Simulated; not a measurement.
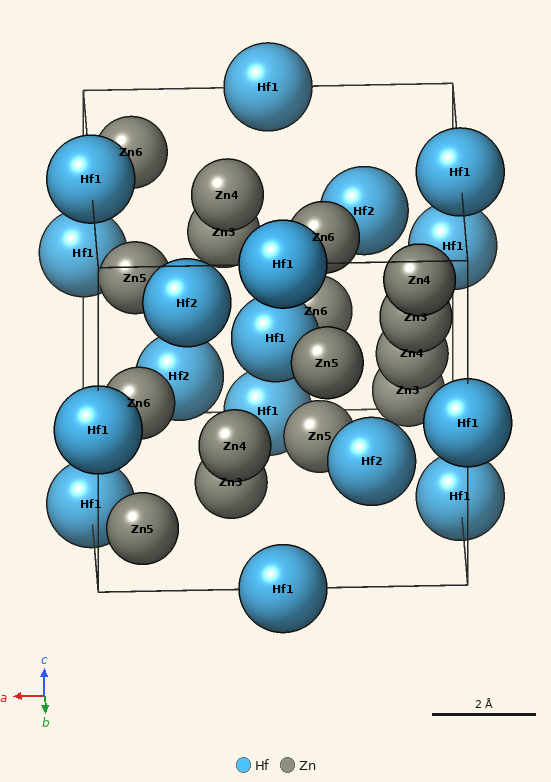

Figure 1. The input geometry (spheres-only view of the cell 4 times as large as that of the calculation, set on its symmetry axes, seen at an oblique angle; atoms are numbered from 1 in the order of the input). An atom can appear more than once, as a periodic image.

Run report: HfZn2, band-structure calculation

- system: HfZn2 (Fd-3m, 6 atoms in the cell)
- method: DFT PBEsol, scalar-relativistic, plane waves, PAW, no spin polarisation

The structure derives from an entry of the Crystallography Open Database. Figures and captions count atoms from 1; the log counts them from 0 in places.

## What the program printed
```
scf.n_extra_bands = 15 over 50 filled bands (N_el = 100.0): the run solves 65 bands
Engine: dft, aarch64-unknown-linux-gnu
Pseudopotentials: kind: paw
Pseudopotential: Hf, paw, valence charge 26, recommended cutoff 420 eV (normal), Hf.paw
Pseudopotential: Zn, paw, valence charge 12, recommended cutoff 420 eV (normal), Zn.paw
Functional definition: PBEsol
  exchange = pbesol_x
  correlation = pbesol_c
Crystal: 6 atoms, lattice volume = 94.603 Å³
Basis set: ecut = 420 eV, 1837 PW (Γ), exchange–correlation on 72×72×72 points (8 copies of the dense FFT grid, shifted against one another)
Bands: 65, of which v1, the nominal top of the filled ones, is band 50 counted from 1 (49 counted from 0)
Symmetry: 48 space group operations
Space group: Fd-3m (ITA 227), of the structure as read, at distance tolerance 4.6e-5 Å
k-points: 29 of 512
Non-local potential: Hf, projectors of the file, l = 0: 3, l = 1: 2, l = 2: 2, l = 3: 3
Non-local potential: Zn, projectors of the file, l = 0: 2, l = 1: 2, l = 2: 3, l = 3: 1
PAW form: soft (Blöchl's): semilocal exchange-correlation on the pseudo side does not see the compensation charge
PAW frozen core: Hf, regenerated for the run's functional, and the local potential with it (the file was generated under x = pbe(κ = 0.804, μ = 0.2195149727645171), c = pbe(β = 0.06672455060314922))
PAW frozen core: Zn, regenerated for the run's functional, and the local potential with it (the file was generated under x = pbe(κ = 0.804, μ = 0.2195149727645171), c = pbe(β = 0.06672455060314922))
PAW one-centre angular grid: Hf, 590 points (default); XC on 64 Gauss nodes
PAW one-centre angular grid: Zn, 590 points (default); XC on 64 Gauss nodes
Initial density: superposition of atomic densities (neutral atoms: chi_scale 0, normalization atom), corrected by the library's trained network
Initial wavefunctions: pseudopotential atomic-orbital guess
Functional: x = pbesol(κ = 0.804, μ = 0.12345679012345678), c = pbesol(β = 0.046)
SCF iter   1: F=—  HF=-44321.132692 eV  |F-HF|=—  |Δ(HF+E_count)|=         —  Δρ=5.07e-3  dr2=3.88e-2  ethr=1.77e-3  ⟨swp⟩=5.5  Hψ=6614  notcnv=0  defer=49
preconditioner: auto → Kerker (q_TF=auto, 2.754 Å⁻¹)  [metal: Δε(μ)=0.027 eV  Ē_g=15.781 eV  σ=0.100 eV  W_gap=0.15  n_scr=26 (ndim 8)  ℏωp=37.4 eV  f_vac=0.000  D(μ)=8.58/eV (n_scr^D=112)]
SCF iter   2: F=—  HF=-44321.125833 eV  |F-HF|=—  |Δ(HF+E_count)|=   6.86e-3  Δρ=2.36e-3  dr2=1.48e-2  ethr=3.88e-5  ⟨swp⟩=2.0  Hψ=2779  notcnv=0  defer=69
SCF iter   3: F=—  HF=-44321.123300 eV  |F-HF|=—  |Δ(HF+E_count)|=   2.53e-3  Δρ=1.78e-3  dr2=2.62e-3  ethr=1.48e-5  ⟨swp⟩=2.1  Hψ=2496  notcnv=0  defer=69
SCF iter   4: F=—  HF=-44321.122303 eV  |F-HF|=—  |Δ(HF+E_count)|=   9.97e-4  Δρ=4.09e-4  dr2=1.58e-4  ethr=2.62e-6  ⟨swp⟩=2.0  Hψ=2535  notcnv=0  defer=69
SCF iter   5: F=—  HF=-44321.122304 eV  |F-HF|=—  |Δ(HF+E_count)|=   1.08e-6  Δρ=2.87e-4  dr2=7.70e-5  ethr=1.58e-7  ⟨swp⟩=2.1  Hψ=3045  notcnv=0  defer=69
SCF iter   6: F=—  HF=-44321.122274 eV  |F-HF|=—  |Δ(HF+E_count)|=   3.04e-5  Δρ=6.69e-5  dr2=5.82e-6  ethr=7.70e-8  ⟨swp⟩=2.0  Hψ=3119  notcnv=0  defer=69
SCF iter   7: F=—  HF=-44321.122274 eV  |F-HF|=—  |Δ(HF+E_count)|=   1.42e-7  Δρ=2.32e-5  dr2=5.09e-7  ethr=5.82e-9  ⟨swp⟩=2.0  Hψ=3174  notcnv=0  defer=69
SCF iter   8: F=-44321.122273 eV  HF=-44321.122273 eV  |F-HF|=3.26e-8  |Δ(HF+E_count)|=   1.67e-7  Δρ=4.76e-6  dr2=4.01e-8  ethr=1.00e-10  ⟨swp⟩=14.6  Hψ=15732  notcnv=0
SCF 1 converged in 8 iterations: F = -44321.122273 eV  dr2 = 4.01e-8
  Residual-converged pass: ⟨swp⟩=1.0  Hψ=2002  notcnv=0  max |occ|·‖R‖ = 7.1e-9 eV (tolerance 1.0e-8 eV)  dr2=4.01e-8  dr2_onsite=4.94e-9  max |Δocc| = 6.8e-11
  greatest PAW one-centre occupation: 0.998 electrons in one spin orbital (limit 2), on the Hf atom at site 1 (counted from 0), in its partial waves of l = 3
```

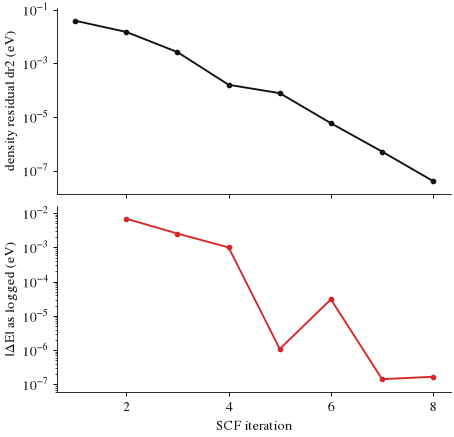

Figure 2. Convergence of the self-consistent field: density residual dr2 and size of the energy change against the SCF iteration. The residual falls at every step.

```
NSCF: frozen V_eff on 86 k-points
NSCF: frozen V_eff on 72 k-points
SCF converged after 8 iterations
Free energy (F): -44321.122273 eV
Harris-Foulkes:  -44321.122273 eV  (|F-HF|=3.26e-8)
Internal energy: -44321.078157 eV  (E = F + TS)
E sigma→0 (E₀):  -44321.100215 eV
Entropy (-TS):   -0.044116 eV (-7.353 meV/atom)
Fermi energy:    16.222597 eV
--- Per-component energies (eV) ---
  E_band       = 350.446258
  E_kinetic    = 1377.277893
  E_local      = -15947.426539  (includes V_loc(G=0)·N_el)
  E_nonlocal   = -42.537313
  E_hartree    = 7207.937377
  E_xc         = -1145.924323
  E_vxc        = -752.061347  (∫ρ·V_xc dr)
  E_paw        = -20752.290655  (= ΣΔE_a)
  E_vpaw       = 1299.311024  (= ΣTr[D̂ρ^β])
  E_aug_tail   = -0.001375  (compensation charges beyond the density's cutoff)
  E_ewald      = -15023.804825
  E_core_change = 5.691603  (= ΣΔE_core)
  E_smearing   = -0.044116  (= −TS)
  E_closure    = 0.000000  (closes the sum)
  Σ components = -44321.122273   (vs F -44321.122273, Δ=0.00e0)
--- Forces (eV/Å), atoms counted from 1 ---
  atom   1  Hf    -0.00000000     0.00000000    -0.00000000
  atom   2  Hf    -0.00000000    -0.00000000     0.00000000
  atom   3  Zn     0.00000000    -0.00000000     0.00000000
  atom   4  Zn     0.00000000    -0.00000000     0.00000000
  atom   5  Zn     0.00000000    -0.00000000     0.00000000
  atom   6  Zn     0.00000000    -0.00000000     0.00000000
  max |Σ_I F_I| component: 1.39e-17 eV/Å
--- Stress (GPa, compression-positive) ---
       -0.000207       0.000000       0.000000
       -0.000000      -0.000207       0.000000
       -0.000000      -0.000000      -0.000207
  P = ⅓ Tr σ = -0.0002 GPa (-0.002 kbar)
--- Band table (eV; the first three rows and the last of 29) ---
  k-point 0: bands = ["-45.4894", "-45.4420", "-14.2637", "-14.2637", "-14.2637", "-14.0180", "-14.0180", "-14.0180", "4.5245", "4.5347", "4.5347", "4.5347", "4.5353", "4.5353", "4.5353", "4.5577", "4.5577", "4.5577", "4.5697", "4.5697", "4.5697", "4.5777", "6.3313", "8.0361", "8.3030", "8.3030", "8.3030", "8.6217", "8.6217", "8.8330", "8.8330", "8.8330", "9.4530", "9.4530", "9.4530", "9.4609", "9.4609", "9.4609", "9.4779", "9.4779", "9.9423", "9.9423", "9.9423", "14.0580", "14.2736", "14.2736", "14.4307", "14.4307", "14.4307", "15.1881", "15.1881", "15.1881", "18.7917", "20.3315", "20.3315", "20.3315", "20.5354", "20.5354", "23.1369", "23.1369", "23.1369", "23.5460", "23.5460", "23.5460", "24.1716"]
  k-point 1: bands = ["-45.4881", "-45.4433", "-14.2679", "-14.2679", "-14.2629", "-14.0199", "-14.0137", "-14.0137", "4.5255", "4.5320", "4.5320", "4.5346", "4.5356", "4.5395", "4.5395", "4.5563", "4.5563", "4.5575", "4.5692", "4.5692", "4.5697", "4.5768", "6.4742", "8.0895", "8.3177", "8.3332", "8.3332", "8.6384", "8.6384", "8.8178", "8.8488", "8.8488", "9.4097", "9.4256", "9.4256", "9.4517", "9.4563", "9.4563", "9.4714", "9.4714", "9.8732", "9.8732", "9.9423", "13.1532", "14.1311", "14.1361", "14.1361", "14.5145", "14.5145", "15.4377", "15.4377", "16.0438", "19.2413", "20.3923", "20.3923", "20.4097", "20.4450", "20.4450", "21.8317", "22.3572", "22.3572", "23.8946", "23.9604", "23.9604", "25.7783"]
  k-point 2: bands = ["-45.4844", "-45.4470", "-14.2775", "-14.2775", "-14.2618", "-14.0237", "-14.0039", "-14.0039", "4.5275", "4.5315", "4.5315", "4.5345", "4.5368", "4.5435", "4.5435", "4.5538", "4.5538", "4.5569", "4.5674", "4.5674", "4.5697", "4.5745", "6.8671", "8.2448", "8.3654", "8.4091", "8.4091", "8.6924", "8.6924", "8.7865", "8.9003", "8.9003", "9.2670", "9.3373", "9.3373", "9.4419", "9.4419", "9.4485", "9.4666", "9.4666", "9.6951", "9.6951", "9.9423", "11.7530", "13.8893", "13.8979", "13.8979", "14.8374", "14.8374", "15.8227", "15.8227", "16.7943", "19.7166", "20.1149", "20.1149", "20.2246", "20.6938", "20.6938", "21.4798", "21.4798", "22.1075", "24.1562", "24.1562", "24.3266", "26.5366"]
  k-point 28: bands = ["-45.4657", "-45.4657", "-14.3191", "-14.3191", "-14.1436", "-14.1436", "-13.9643", "-13.9643", "4.5309", "4.5309", "4.5372", "4.5372", "4.5438", "4.5438", "4.5477", "4.5477", "4.5573", "4.5573", "4.5595", "4.5595", "4.5674", "4.5674", "8.2507", "8.2507", "8.6037", "8.6037", "8.7850", "8.7850", "8.8280", "8.8280", "9.0545", "9.0545", "9.1085", "9.1085", "9.2166", "9.2166", "9.3727", "9.3727", "9.4090", "9.4090", "9.5132", "9.5132", "10.0555", "10.0555", "11.9694", "11.9694", "15.2638", "15.2638", "16.1962", "16.1962", "17.1077", "17.1077", "18.5210", "18.5210", "19.0841", "19.0841", "21.7800", "21.7800", "22.0723", "22.0723", "23.8827", "23.8827", "24.8491", "24.8491", "26.6360"]
--- Löwdin populations: 6 sites ---
  site symbol       q [e]
     0     Hf     26.7929
     1     Hf     26.7929
     2     Zn     11.0989
     3     Zn     11.0989
     4     Zn     11.0989
     5     Zn     11.0989
  spilling = 0.020187 (of n_electrons = 100.000000)
--- Bader charges: 6 sites ---
  site symbol  charge [e]  shift [e]
     0     Hf      0.9926     0.0000
     1     Hf      0.9926     0.0000
     2     Zn     -0.4963     0.0000
     3     Zn     -0.4963     0.0000
     4     Zn     -0.4963     0.0000
     5     Zn     -0.4963     0.0000
  estimated error of the sums over rays = 3.0e-4 e
```

## File bader_charges.tsv
```
# site	symbol	x_ang	y_ang	z_ang	partial_charge_e	electrons	volume_ang3	relative_density_drop	shared_charge_e	partial_wave_shift_e
# quadrature_error_electrons = 3.0e-4
0	Hf	3.6165	3.6165	3.6165	0.99259	71.00741	16.92	-	0.99259	0.00000
1	Hf	5.4248	5.4248	5.4248	0.99259	71.00741	16.92	-	0.99259	0.00000
2	Zn	0.9041	0.9041	0.9041	-0.49630	30.49630	15.19	-	-0.49630	0.00000
3	Zn	0.9041	2.7124	2.7124	-0.49629	30.49629	15.19	-	-0.49629	0.00000
4	Zn	2.7124	2.7124	0.9041	-0.49629	30.49629	15.19	-	-0.49629	0.00000
5	Zn	2.7124	0.9041	2.7124	-0.49630	30.49630	15.19	-	-0.49630	0.00000
```

## File populations.tsv
```
# site	symbol	l	j	q
# orbitals = lowdin
# n_electrons = 100.000000
# spilling = 0.020187
0	Hf	0_5S	-	1.975622
0	Hf	0_6S	-	1.071301
0	Hf	1_5P	-	5.989158
0	Hf	2_5D	-	3.759948
0	Hf	3_4F	-	13.996892
1	Hf	0_5S	-	1.975622
1	Hf	0_6S	-	1.071301
1	Hf	1_5P	-	5.989158
1	Hf	2_5D	-	3.759948
1	Hf	3_4F	-	13.996892
2	Zn	0_4S	-	1.163172
2	Zn	2_3D	-	9.935684
3	Zn	0_4S	-	1.163172
3	Zn	2_3D	-	9.935684
4	Zn	0_4S	-	1.163172
4	Zn	2_3D	-	9.935684
5	Zn	0_4S	-	1.163172
5	Zn	2_3D	-	9.935684
```

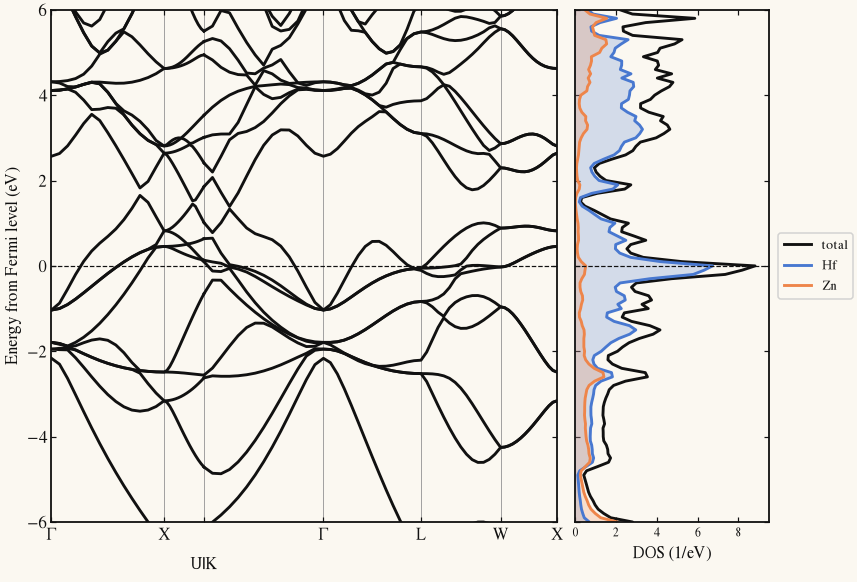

Figure 3. Band structure along Γ–X–U|K–Γ–L–W–X and density of states (projected on Löwdin-orthogonalised atomic shells), with energies from the Fermi level. Bands cross the Fermi level: a metal at this level of theory.

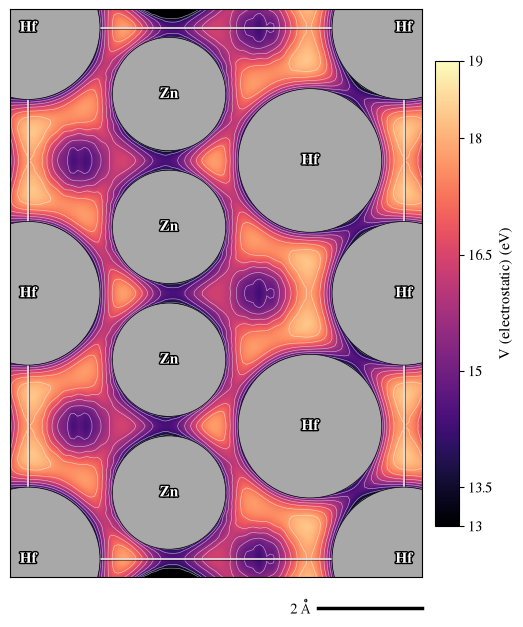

Figure 4. Electrostatic potential (local pseudopotential plus Hartree) felt by an electron on the (101) plane of the conventional cell. Grey discs, where drawn, cover atomic cores. Atoms in the plane: Hf and Zn. Outside the cores the potential energy rises away from the atoms and is highest about 1.6 Å from the nearest atoms; outside the discs it spans about 5 eV, and its zero is arbitrary. In a PAW calculation such maps are meaningful between the atoms, not at the nuclei.

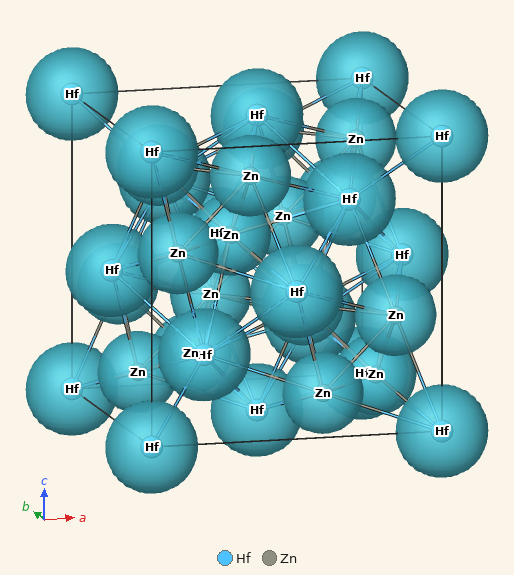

Figure 5. Isosurface of the valence electron density at 0.4 e/Å³ (cyan), seen slightly off an axis. Sticks mark near contacts. The outline is the cell set on symmetry axes. At this value the density breaks into separate islands; it holds about 85 % of the electrons treated as valence (semicore included). It is pinched off along the Zn–Zn (2.56 Å), Hf–Zn (3.00 Å) and Hf–Hf (3.13 Å) contacts. On the grid the lowest density along these lines, outside the cores, is 0.27 e/Å³ (Zn–Zn, 2.56 Å), 0.2 e/Å³ (Hf–Zn, 3.00 Å) and 0.21 e/Å³ (Hf–Hf, 3.13 Å).

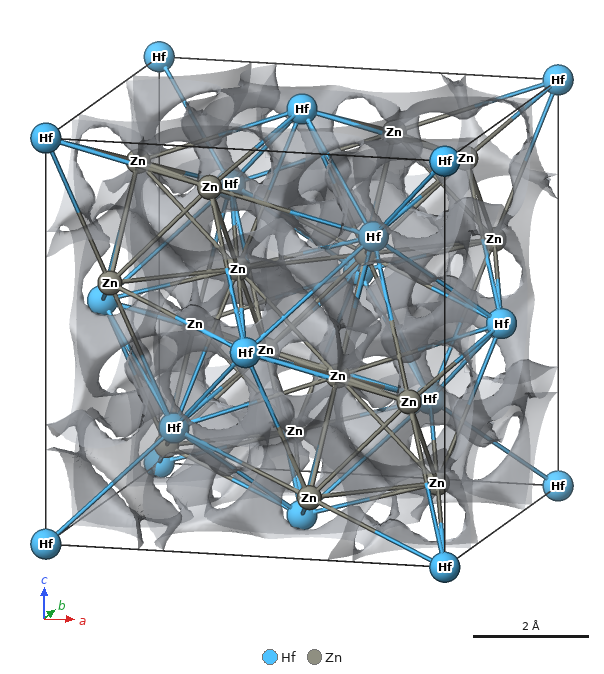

Figure 6. Isosurface of the electron localisation function at 0.4 (grey), seen slightly off an axis. Only the valence region is drawn (cores and ρ < 0.01 e/Å³ removed). Sticks mark near contacts. The outline is the cell set on symmetry axes. Along the contacts the grid gives the following. Zn–Zn (2.56 Å): the ELF is about 0.30 at the midpoint (no shared electron pair). Hf–Zn (3.00 Å): the ELF is about 0.25 at the midpoint (no shared electron pair).

This output came from the following input.

## Input
```yaml
crystal:
  lattice:
    - [0.0, 3.6165213099, 3.6165213099]
    - [3.6165213099, 0.0, 3.6165213099]
    - [3.6165213099, 3.6165213099, 0.0]
  atoms:
    - { symbol: Hf, position: [0.5, 0.5, 0.5] }
    - { symbol: Hf, position: [0.75, 0.75, 0.75] }
    - { symbol: Zn, position: [0.125, 0.125, 0.125] }
    - { symbol: Zn, position: [0.625, 0.125, 0.125] }
    - { symbol: Zn, position: [0.125, 0.125, 0.625] }
    - { symbol: Zn, position: [0.125, 0.625, 0.125] }
basis:
  ecutwfc: 420
kpoints:
  mp_grid: { grid: [8, 8, 8] }
  band_path:
    path:
      - [[0.0, 0.0, 0.0], [0.5, 0.0, 0.5], [0.625, 0.25, 0.625]]
      - [[0.375, 0.375, 0.75], [0.0, 0.0, 0.0], [0.5, 0.5, 0.5], [0.5, 0.25, 0.75], [0.5, 0.0, 0.5]]
    npoints: 14
hamiltonian:
  xc: pbesol
scf:
  occupations: { method: gaussian, width: 0.1 }
  n_extra_bands: 15
output:
  forces: true
  stress: true
  eigenvalues: true
  populations: true
  dos: { projected: true, de: 0.02, nscf_kmesh: { grid: [12, 12, 12] } }
  bader: true
  write_density: true
  write_potential: true
  elf: true
  volumetric_format: npy
```

Launched with:
```bash
dft run input.yaml --threads 1 --pin off --max-ram 2560MiB --backend cpu --events-out ev --progress --plain --runs-dir out
```

## Key numbers

| quantity | value |
| --- | --- |
| outcome | converged |
| space group (tolerance 0.01 Å) | Fd-3m (227) |
| electrons treated | 100 |
| free energy | −44321.1223 eV |
| Fermi energy | 16.223 eV |
| gap on the k-point mesh | none (metallic) |
| pressure | 0.00 GPa |
| largest force (length of the vector) | under 0.001 eV/Å |
| hardware | 1 thread of Arm Neoverse V1, 24 GiB of memory available, shared host |
| wall time | 77 s |
| peak memory | 0.56 GiB |

## Remarks

Spin–orbit coupling is left out, which matters for Hf.
